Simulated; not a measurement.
**MoS$_{2}$: band-structure calculation (part 2 of 2)**

MoS$_{2}$ (P6₃/mmc, 6 atoms in the cell); Hartree-Fock, plane waves, PAW, no spin polarisation; cutoff 420 eV, 6×6×2 k-mesh, fixed occupations. The structure derives from a Materials Project entry. The geometry comes from this level: r2scan-rvv10.

Geometry of the input (Å; fractional positions):
```
3.1730  0.0000  0.0000
-1.5865  2.7479  0.0000
0.0000  0.0000  12.4357
Mo 0.6667  0.3333  0.2500
Mo 0.3333  0.6667  0.7500
S  0.3333  0.6667  0.3751
S  0.6667  0.3333  0.8751
S  0.3333  0.6667  0.1249
S  0.6667  0.3333  0.6249
```

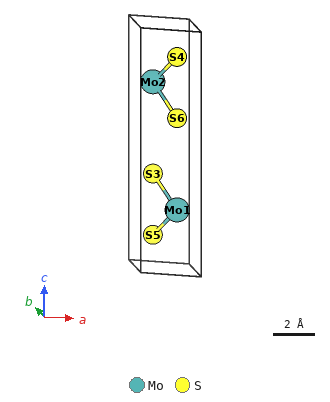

**Figure 1.** The structure as given in the input (ball-and-stick view of the cell of the calculation, seen slightly off an axis; atoms are numbered from 1 in the order of the input). An atom can appear more than once, as a periodic image.

**Log, continued**
```
SCF iter   1: F=—  HF=-13361.610009 eV  |F-HF|=—  |Δ(HF+E_count)|=         —  Δρ=5.28e-4  dr2=1.91e-4  ethr=7.12e-5  ⟨swp⟩=3.0  Hψ=1131  notcnv=0
preconditioner: auto → none  [insulator: Δε(μ)=5.675 eV  Ē_g=16.237 eV  n_scr=26 (ndim 8)  ℏωp=21.4 eV  f_vac=0.023]
SCF iter   2: F=—  HF=-13361.610333 eV  |F-HF|=—  |Δ(HF+E_count)|=   3.24e-4  Δρ=3.13e-4  dr2=9.47e-5  ethr=1.60e-7  ⟨swp⟩=4.2  Hψ=1450  notcnv=0
SCF iter   3: F=—  HF=-13361.610491 eV  |F-HF|=—  |Δ(HF+E_count)|=   1.58e-4  Δρ=1.36e-4  dr2=3.06e-5  ethr=6.57e-8  ⟨swp⟩=4.1  Hψ=1454  notcnv=0
SCF iter   4: F=—  HF=-13361.610546 eV  |F-HF|=—  |Δ(HF+E_count)|=   5.54e-5  Δρ=4.87e-5  dr2=6.65e-6  ethr=1.58e-8  ⟨swp⟩=4.3  Hψ=1466  notcnv=0
SCF iter   5: F=—  HF=-13361.610567 eV  |F-HF|=—  |Δ(HF+E_count)|=   2.05e-5  Δρ=2.17e-5  dr2=1.15e-6  ethr=2.24e-9  ⟨swp⟩=4.7  Hψ=1639  notcnv=0
SCF iter   6: F=—  HF=-13361.610571 eV  |F-HF|=—  |Δ(HF+E_count)|=   3.50e-6  Δρ=1.93e-5  dr2=1.53e-6  ethr=6.22e-10  ⟨swp⟩=4.8  Hψ=1639  notcnv=0
SCF iter   7: F=—  HF=-13361.610570 eV  |F-HF|=—  |Δ(HF+E_count)|=   1.22e-7  Δρ=5.70e-6  dr2=5.92e-8  ethr=6.22e-10  ⟨swp⟩=4.8  Hψ=1409  notcnv=0
SCF iter   8: F=—  HF=-13361.610570 eV  |F-HF|=—  |Δ(HF+E_count)|=   8.04e-8  Δρ=2.78e-6  dr2=3.12e-8  ethr=5.01e-11  ⟨swp⟩=5.3  Hψ=1567  notcnv=0  defer=3
SCF iter   9: F=—  HF=-13361.610570 eV  |F-HF|=—  |Δ(HF+E_count)|=  6.60e-10  Δρ=7.20e-7  dr2=1.91e-9  ethr=4.43e-11  ⟨swp⟩=4.6  Hψ=1266  notcnv=0  defer=12
SCF iter  10: F=-13361.610570 eV  HF=-13361.610570 eV  |F-HF|=1.27e-11  |Δ(HF+E_count)|=   1.07e-9  Δρ=1.34e-7  dr2=6.82e-11  ethr=2.46e-12  ⟨swp⟩=5.1  Hψ=1312  notcnv=0  defer=13
SCF 3 converged in 10 iterations: F = -13361.610570 eV  dr2 = 6.82e-11
  Residual-converged pass: ⟨swp⟩=2.1  Hψ=899  notcnv=0  max |occ|·‖R‖ = 4.2e-7 eV (tolerance 4.3e-7 eV)  dr2=6.83e-11  dr2_onsite=4.38e-13  max |Δocc| = 0.0e0
  greatest PAW one-centre occupation: 0.997 electrons in one spin orbital (limit 2), on the Mo atom at site 1 (counted from 0), in its partial waves of l = 0
hybrid outer 2: dexx = +2.414e-3 eV, tail = 1.02e-4 eV, Δε = 4.25e-2 eV (about 9.98e-3 eV left of the loop's levels), ΔF = 2.72e-2 eV/Å (tail 2.49e-2)
Frozen-core exchange: fock
SCF iter   1: F=—  HF=-13361.610783 eV  |F-HF|=—  |Δ(HF+E_count)|=         —  Δρ=1.02e-4  dr2=5.58e-6  ethr=5.32e-7  ⟨swp⟩=3.4  Hψ=1136  notcnv=0
preconditioner: auto → none  [insulator: Δε(μ)=5.589 eV  Ē_g=16.233 eV  n_scr=26 (ndim 8)  ℏωp=21.4 eV  f_vac=0.023]
SCF iter   2: F=—  HF=-13361.610789 eV  |F-HF|=—  |Δ(HF+E_count)|=   5.47e-6  Δρ=6.78e-5  dr2=2.52e-6  ethr=6.81e-9  ⟨swp⟩=4.1  Hψ=1385  notcnv=0  defer=1
SCF iter   3: F=—  HF=-13361.610791 eV  |F-HF|=—  |Δ(HF+E_count)|=   1.65e-6  Δρ=2.06e-5  dr2=1.77e-6  ethr=3.46e-9  ⟨swp⟩=4.3  Hψ=1447  notcnv=0
SCF iter   4: F=—  HF=-13361.610790 eV  |F-HF|=—  |Δ(HF+E_count)|=   1.24e-7  Δρ=8.71e-6  dr2=1.64e-7  ethr=2.19e-9  ⟨swp⟩=4.0  Hψ=1356  notcnv=0  defer=1
SCF iter   5: F=—  HF=-13361.610791 eV  |F-HF|=—  |Δ(HF+E_count)|=   1.33e-7  Δρ=4.55e-6  dr2=6.07e-8  ethr=1.15e-10  ⟨swp⟩=4.6  Hψ=1317  notcnv=0  defer=2
SCF iter   6: F=—  HF=-13361.610791 eV  |F-HF|=—  |Δ(HF+E_count)|=   1.71e-7  Δρ=2.48e-6  dr2=2.43e-8  ethr=2.46e-11  ⟨swp⟩=5.0  Hψ=1601  notcnv=0  defer=2
SCF iter   7: F=—  HF=-13361.610791 eV  |F-HF|=—  |Δ(HF+E_count)|=   3.02e-8  Δρ=1.78e-6  dr2=1.81e-8  ethr=2.46e-11  ⟨swp⟩=5.0  Hψ=1508  notcnv=0  defer=2
SCF iter   8: F=—  HF=-13361.610791 eV  |F-HF|=—  |Δ(HF+E_count)|=  2.91e-11  Δρ=5.20e-7  dr2=1.28e-9  ethr=2.46e-11  ⟨swp⟩=4.5  Hψ=1230  notcnv=0  defer=3
SCF iter   9: F=-13361.610791 eV  HF=-13361.610791 eV  |F-HF|=1.00e-10  |Δ(HF+E_count)|=  8.04e-10  Δρ=3.02e-7  dr2=1.72e-10  ethr=1.74e-12 (applied; sched 1.46e-12)  ⟨swp⟩=5.1  Hψ=1482  notcnv=0  defer=8
SCF 4 converged in 9 iterations: F = -13361.610791 eV  dr2 = 1.72e-10
  Residual-converged pass: ⟨swp⟩=2.0  Hψ=894  notcnv=0  max |occ|·‖R‖ = 3.8e-7 eV (tolerance 4.4e-7 eV)  dr2=1.72e-10  dr2_onsite=9.22e-12  max |Δocc| = 0.0e0
hybrid outer 3: dexx = +3.223e-5 eV, tail = 1.68e-6 eV, Δε = 7.19e-3 eV (about 2.16e-3 eV left of the loop's levels), ΔF = 1.84e-3 eV/Å (tail 3.21e-3)
Frozen-core exchange: fock
SCF iter   1: F=—  HF=-13361.610795 eV  |F-HF|=—  |Δ(HF+E_count)|=         —  Δρ=1.09e-5  dr2=4.44e-8  ethr=8.79e-9  ⟨swp⟩=3.7  Hψ=1112  notcnv=0
preconditioner: auto → none  [insulator: Δε(μ)=5.582 eV  Ē_g=16.232 eV  n_scr=26 (ndim 8)  ℏωp=21.4 eV  f_vac=0.023]
SCF iter   2: F=—  HF=-13361.610795 eV  |F-HF|=—  |Δ(HF+E_count)|=   1.45e-8  Δρ=6.28e-6  dr2=1.84e-8  ethr=6.01e-11  ⟨swp⟩=4.3  Hψ=1253  notcnv=0  defer=3
SCF iter   3: F=—  HF=-13361.610795 eV  |F-HF|=—  |Δ(HF+E_count)|=   1.52e-8  Δρ=1.61e-6  dr2=5.61e-9  ethr=2.13e-11  ⟨swp⟩=4.7  Hψ=1465  notcnv=0  defer=3
SCF iter   4: F=—  HF=-13361.610795 eV  |F-HF|=—  |Δ(HF+E_count)|=   2.72e-9  Δρ=1.20e-6  dr2=6.37e-9  ethr=5.81e-12  ⟨swp⟩=4.9  Hψ=1419  notcnv=0  defer=2
SCF iter   5: F=—  HF=-13361.610795 eV  |F-HF|=—  |Δ(HF+E_count)|=  6.58e-10  Δρ=4.33e-7  dr2=6.06e-10  ethr=5.81e-12  ⟨swp⟩=4.5  Hψ=1205  notcnv=0  defer=3
SCF iter   6: F=-13361.610795 eV  HF=-13361.610795 eV  |F-HF|=8.00e-11  |Δ(HF+E_count)|=   1.46e-9  Δρ=2.13e-7  dr2=1.33e-10  ethr=1.74e-12 (applied; sched 1.00e-12)  ⟨swp⟩=5.2  Hψ=1471  notcnv=0
SCF 5 converged in 6 iterations: F = -13361.610795 eV  dr2 = 1.33e-10
  Residual-converged pass: ⟨swp⟩=2.0  Hψ=851  notcnv=0  max |occ|·‖R‖ = 3.6e-7 eV (tolerance 4.4e-7 eV)  dr2=1.33e-10  dr2_onsite=1.80e-12  max |Δocc| = 0.0e0
hybrid outer 4: dexx = +3.068e-7 eV, tail = 2.70e-8 eV, Δε = 5.82e-4 eV (about 2.04e-4 eV left of the loop's levels), ΔF = 2.93e-5 eV/Å (tail 4.03e-4)
the search or the solves at the SCF's close seem to have found levels that the self-consistency loop had missed (the run counts 1). By its estimate they hold under 1e-12 electrons; where the run keeps them, the occupations were computed again with them
NSCF: frozen V_eff on 7 k-points
hybrid SCF converged: 4 outer / 37 inner (+6 warm-up), last move |dexx| = 3.07e-7 eV, tail = 2.70e-8 eV
Stability not checked: this state was not tested for a lower state beside it, because the functional holds exact exchange (a hybrid, or Hartree-Fock), whose exchange loop this test does not read (fock_operator; see scf.lower_state_search)
Free energy (F): -13361.610795 eV
Frozen-core exchange: fock
Harris-Foulkes:  -13361.610795 eV  (|F-HF|=8.00e-11)
Internal energy: -13361.610795 eV  (E = F + TS)
E sigma→0 (E₀):  -13361.610795 eV
Fermi energy:    8.945922 eV
--- Per-component energies (eV) ---
  E_band       = -694.623738
  E_kinetic    = 1299.035840
  E_local      = -3953.164907  (includes V_loc(G=0)·N_el)
  E_nonlocal   = 378.677321
  E_hartree    = 1510.819841
  E_xc         = 0.000000
  E_vxc        = 0.000000  (∫ρ·V_xc dr)
  E_exx        = -600.786330  (= α·E_x^exact, valence–valence)
  E_paw        = -8788.090223  (= ΣΔE_a)
  E_vpaw       = -239.239150  (= ΣTr[D̂ρ^β])
  E_aug_tail   = 0.000064  (compensation charges beyond the density's cutoff)
  E_ewald      = -3203.882937
  E_core_change = -4.219464  (= ΣΔE_core)
  E_smearing   = -0.000000  (= −TS)
  E_closure    = 0.000000  (closes the sum)
  Σ components = -13361.610795   (vs F -13361.610795, Δ=0.00e0)
--- Forces (eV/Å), atoms counted from 1 ---
  atom   1  Mo     0.00000000     0.00000000     0.00000000
  atom   2  Mo    -0.00000000    -0.00000000     0.00000000
  atom   3  S      0.00000000    -0.00000000    -0.77698909
  atom   4  S      0.00000000     0.00000000    -0.77698909
  atom   5  S      0.00000000    -0.00000000     0.77698909
  atom   6  S      0.00000000     0.00000000     0.77698909
  max |Σ_I F_I| component: 1.11e-16 eV/Å
--- Stress (GPa, compression-positive) ---
        2.526212       0.000000       0.000000
       -0.000000       2.526212       0.000000
        0.000000       0.000000      -0.628201
  P = ⅓ Tr σ = 1.4747 GPa (14.747 kbar)
--- Band table (eV; the first three rows and the last of 14) ---
  k-point 0: bands = ["-68.6699", "-68.6699", "-37.1196", "-37.1195", "-36.7291", "-36.7291", "-36.7290", "-36.7290", "-12.4698", "-12.1531", "-10.6500", "-10.1069", "-1.2108", "0.1218", "3.7553", "4.0811", "4.0811", "4.1057", "4.1057", "6.1129", "6.1129", "6.1814", "6.1814", "6.6443", "7.3102", "8.7974", "17.4512", "17.4512", "17.4762", "17.4762", "17.5075"]
  k-point 1: bands = ["-68.6699", "-68.6699", "-37.1196", "-37.1196", "-36.7291", "-36.7291", "-36.7291", "-36.7291", "-12.3308", "-12.3308", "-10.3625", "-10.3625", "-0.6376", "-0.6376", "4.0932", "4.0932", "4.0932", "4.0932", "4.9808", "4.9808", "6.1472", "6.1472", "6.1472", "6.1472", "8.3684", "8.3684", "17.4576", "17.4576", "17.4576", "17.4576", "17.6198"]
  k-point 2: bands = ["-68.6524", "-68.6524", "-37.0844", "-37.0840", "-36.9109", "-36.9108", "-36.7709", "-36.7708", "-11.8962", "-11.5861", "-10.4056", "-9.9261", "-0.5351", "0.7818", "2.8882", "2.9702", "3.0063", "4.3572", "4.6599", "4.7131", "5.2604", "5.3467", "5.8861", "6.8114", "7.2008", "7.8772", "16.3857", "16.8668", "16.9944", "17.1702", "17.2893"]
  k-point 13: bands = ["-68.5904", "-68.5904", "-37.2213", "-37.2213", "-37.2152", "-37.2152", "-36.9539", "-36.9539", "-9.2298", "-9.2298", "-9.1860", "-9.1860", "0.2556", "0.2556", "0.9319", "0.9319", "2.2455", "2.2455", "2.3110", "2.3110", "3.9154", "3.9154", "4.4955", "4.4955", "8.8518", "8.8518", "14.5281", "14.5281", "17.8852", "17.8852", "18.5031"]
```

**File rho_z.tsv**
```
# z_ang	rho[e/angstrom^3]
# format = dft-planar-average/11
# lattice	3.173029562	0.000000000	0.000000000
# lattice	-1.586514781	2.747924208	0.000000000
# lattice	0.000000000	0.000000000	12.435731787
# sites	6
# site	42	1.586514781	0.915974736	3.108932947
# site	42	0.000000000	1.831949472	9.326798841
# site	16	0.000000000	1.831949472	4.664655833
# site	16	1.586514781	0.915974736	10.882521727
# site	16	0.000000000	1.831949472	1.553210060
# site	16	1.586514781	0.915974736	7.771075954
0.000000	4.342553e-2
0.138175	4.790070e-2
0.276350	6.182274e-2
0.414524	8.689043e-2
0.552699	1.254798e-1
0.690874	1.793866e-1
0.829049	2.456397e-1
0.967224	3.129872e-1
1.105398	3.658334e-1
1.243573	3.960612e-1
1.381748	4.118018e-1
1.519923	4.297319e-1
1.658098	4.590806e-1
1.796272	4.928744e-1
1.934447	5.163017e-1
2.072622	5.223413e-1
2.210797	5.257455e-1
2.348972	5.642748e-1
2.487146	6.697929e-1
2.625321	8.399284e-1
2.763496	1.034474e0
2.901671	1.196093e0
3.039846	1.284198e0
3.178020	1.284198e0
3.316195	1.196093e0
3.454370	1.034474e0
3.592545	8.399284e-1
3.730720	6.697929e-1
3.868894	5.642748e-1
4.007069	5.257455e-1
4.145244	5.223413e-1
4.283419	5.163017e-1
4.421594	4.928744e-1
4.559768	4.590806e-1
4.697943	4.297319e-1
4.836118	4.118018e-1
4.974293	3.960612e-1
5.112468	3.658334e-1
5.250642	3.129872e-1
5.388817	2.456397e-1
5.526992	1.793866e-1
5.665167	1.254798e-1
5.803342	8.689043e-2
5.941516	6.182274e-2
6.079691	4.790070e-2
6.217866	4.342553e-2
6.356041	4.790070e-2
6.494215	6.182274e-2
6.632390	8.689043e-2
6.770565	1.254798e-1
6.908740	1.793866e-1
7.046915	2.456397e-1
7.185089	3.129872e-1
7.323264	3.658334e-1
7.461439	3.960612e-1
7.599614	4.118018e-1
7.737789	4.297319e-1
7.875963	4.590806e-1
8.014138	4.928744e-1
8.152313	5.163017e-1
8.290488	5.223413e-1
8.428663	5.257455e-1
8.566837	5.642748e-1
8.705012	6.697929e-1
8.843187	8.399284e-1
8.981362	1.034474e0
9.119537	1.196093e0
9.257711	1.284198e0
9.395886	1.284198e0
9.534061	1.196093e0
9.672236	1.034474e0
9.810411	8.399284e-1
9.948585	6.697929e-1
10.086760	5.642748e-1
10.224935	5.257455e-1
10.363110	5.223413e-1
10.501285	5.163017e-1
10.639459	4.928744e-1
10.777634	4.590806e-1
10.915809	4.297319e-1
11.053984	4.118018e-1
11.192159	3.960612e-1
11.330333	3.658334e-1
11.468508	3.129872e-1
11.606683	2.456397e-1
11.744858	1.793866e-1
11.883033	1.254798e-1
12.021207	8.689043e-2
12.159382	6.182274e-2
12.297557	4.790070e-2
```

**File v_z.tsv**
```
# z_ang	v_es[eV]	v_tot[eV]
# format = dft-planar-average/11
# xc	hf
# density_cutoff_ev	1680
# datasets	Mo=:simpson_from_first_knot:soft:fock:shift=391999	S=:simpson_from_first_knot:soft:fock:shift=-209820
# lattice	3.173029562	0.000000000	0.000000000
# lattice	-1.586514781	2.747924208	0.000000000
# lattice	0.000000000	0.000000000	12.435731787
# sites	6
# site	42	1.586514781	0.915974736	3.108932947
# site	42	0.000000000	1.831949472	9.326798841
# site	16	0.000000000	1.831949472	4.664655833
# site	16	1.586514781	0.915974736	10.882521727
# site	16	0.000000000	1.831949472	1.553210060
# site	16	1.586514781	0.915974736	7.771075954
0.000000	1.576098e1	1.576098e1
0.138175	1.568449e1	1.568449e1
0.276350	1.544046e1	1.544046e1
0.414524	1.497825e1	1.497825e1
0.552699	1.421187e1	1.421187e1
0.690874	1.295945e1	1.295945e1
0.829049	1.095528e1	1.095528e1
0.967224	8.375129e0	8.375129e0
1.105398	5.908137e0	5.908137e0
1.243573	4.136654e0	4.136654e0
1.381748	3.104121e0	3.104121e0
1.519923	2.571870e0	2.571870e0
1.658098	2.353119e0	2.353119e0
1.796272	2.392811e0	2.392811e0
1.934447	2.757151e0	2.757151e0
2.072622	3.394354e0	3.394354e0
2.210797	3.678902e0	3.678902e0
2.348972	2.750707e0	2.750707e0
2.487146	3.902452e-1	3.902452e-1
2.625321	-2.736129e0	-2.736129e0
2.763496	-5.770657e0	-5.770657e0
2.901671	-8.116866e0	-8.116866e0
3.039846	-9.384258e0	-9.384258e0
3.178020	-9.384258e0	-9.384258e0
3.316195	-8.116866e0	-8.116866e0
3.454370	-5.770657e0	-5.770657e0
3.592545	-2.736129e0	-2.736129e0
3.730720	3.902452e-1	3.902452e-1
3.868894	2.750707e0	2.750707e0
4.007069	3.678902e0	3.678902e0
4.145244	3.394354e0	3.394354e0
4.283419	2.757151e0	2.757151e0
4.421594	2.392811e0	2.392811e0
4.559768	2.353119e0	2.353119e0
4.697943	2.571870e0	2.571870e0
4.836118	3.104121e0	3.104121e0
4.974293	4.136654e0	4.136654e0
5.112468	5.908137e0	5.908137e0
5.250642	8.375129e0	8.375129e0
5.388817	1.095528e1	1.095528e1
5.526992	1.295945e1	1.295945e1
5.665167	1.421187e1	1.421187e1
5.803342	1.497825e1	1.497825e1
5.941516	1.544046e1	1.544046e1
6.079691	1.568449e1	1.568449e1
6.217866	1.576098e1	1.576098e1
6.356041	1.568449e1	1.568449e1
6.494215	1.544046e1	1.544046e1
6.632390	1.497825e1	1.497825e1
6.770565	1.421187e1	1.421187e1
6.908740	1.295945e1	1.295945e1
7.046915	1.095528e1	1.095528e1
7.185089	8.375129e0	8.375129e0
7.323264	5.908137e0	5.908137e0
7.461439	4.136654e0	4.136654e0
7.599614	3.104121e0	3.104121e0
7.737789	2.571870e0	2.571870e0
7.875963	2.353119e0	2.353119e0
8.014138	2.392811e0	2.392811e0
8.152313	2.757151e0	2.757151e0
8.290488	3.394354e0	3.394354e0
8.428663	3.678902e0	3.678902e0
8.566837	2.750707e0	2.750707e0
8.705012	3.902452e-1	3.902452e-1
8.843187	-2.736129e0	-2.736129e0
8.981362	-5.770657e0	-5.770657e0
9.119537	-8.116866e0	-8.116866e0
9.257711	-9.384258e0	-9.384258e0
9.395886	-9.384258e0	-9.384258e0
9.534061	-8.116866e0	-8.116866e0
9.672236	-5.770657e0	-5.770657e0
9.810411	-2.736129e0	-2.736129e0
9.948585	3.902452e-1	3.902452e-1
10.086760	2.750707e0	2.750707e0
10.224935	3.678902e0	3.678902e0
10.363110	3.394354e0	3.394354e0
10.501285	2.757151e0	2.757151e0
10.639459	2.392811e0	2.392811e0
10.777634	2.353119e0	2.353119e0
10.915809	2.571870e0	2.571870e0
11.053984	3.104121e0	3.104121e0
11.192159	4.136654e0	4.136654e0
11.330333	5.908137e0	5.908137e0
11.468508	8.375129e0	8.375129e0
11.606683	1.095528e1	1.095528e1
11.744858	1.295945e1	1.295945e1
11.883033	1.421187e1	1.421187e1
12.021207	1.497825e1	1.497825e1
12.159382	1.544046e1	1.544046e1
12.297557	1.568449e1	1.568449e1
```

**Summary**

- outcome: converged
- space group (tolerance 0.01 Å): P6₃/mmc (194)
- electrons treated: 52
- free energy: −13361.6108 eV
- Fermi energy: 8.946 eV
- gap on the k-point mesh: 5.58 eV
- pressure: 1.47 GPa
- largest force (length of the vector): 0.777 eV/Å
- hardware: 4 threads of AMD EPYC (Zen 5), 32 GiB of memory available, shared host
- wall time: 35 s (CPU time 2.1 min)
- peak memory: 1.8 GiB

**Remarks**

Warnings of the run: the exchange loop's threshold is looser than advised for the stress; the SCF threshold is looser than advised for the printed stress; the structure was made exactly symmetric.
